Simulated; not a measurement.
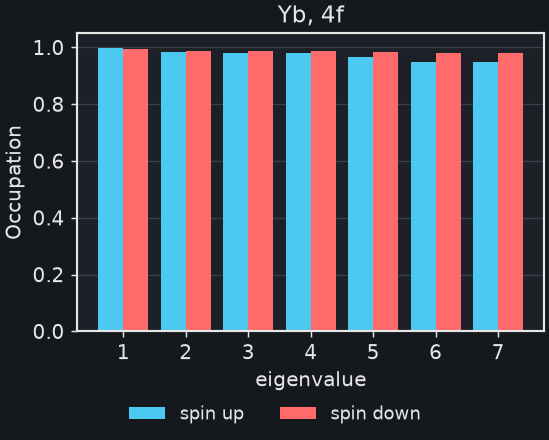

Write a caption with the findings.

Eigenvalues of the local occupation matrix of the f shell (Löwdin-orthogonalised atomic projectors). System: YbMn2As2, space group P-3m1, 5 atoms in the cell. DFT PBE, scalar-relativistic, plane waves, PAW, spin-polarised, 6×6×4 k mesh, 420 eV cutoff, Gaussian smearing of 0.1 eV.

Counting eigenvalues over 0.6 as filled, Yb has 14 filled f states (f¹⁴), 7 up and 7 down; the eigenvalues sum to 13.7.

The run may have settled in a state above the lowest, so this need not be the ground state. The k mesh is coarse for this system. Spin-orbit coupling is left out, which matters for Yb. Open shells can settle in several states, and this one need not be the lowest.

The PBE single point behind this (5 atoms in its input) took 6.2 s of wall time on 8 threads of Arm Neoverse V1, with a peak memory of 0.69 GiB. The host was shared, and the program was a development build.
